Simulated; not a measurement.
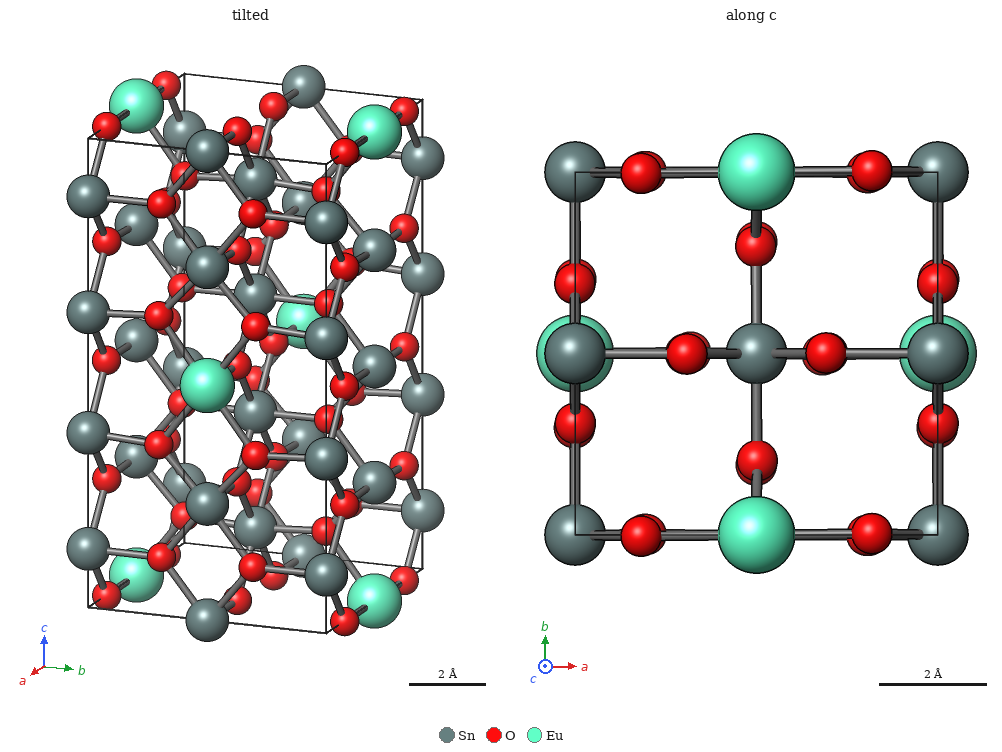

View slightly off an axis and along the c axis, drawn as a ball-and-stick model. Atoms at the boundary of the drawn cell (a repeat of the simulation cell) (the box) are drawn once for each face, edge or corner they touch.

The composition is EuSn$_{7}$O$_{16}$.

### What does the coordination shell of Sn look like?

Each Sn has six O in a distorted octahedral arrangement at about 2.0 to 2.1 Å.

### Does the bonding give isolated units, chains, sheets or a framework?

The bonds build a three-dimensional framework.

Origin of the cell: a structure listed in the Materials Project, repeated into a supercell with a point defect put in. The atoms were relaxed in a fixed cell with DFT PBE+U, scalar-relativistic, plane waves, PAW.

Cost: a run of the PBE+U relaxation behind this (24 atoms in its input) took 1.8 min on 8 threads of Arm Neoverse V2, with a peak memory of 2.2 GiB. The host was shared, and the program was a development build.
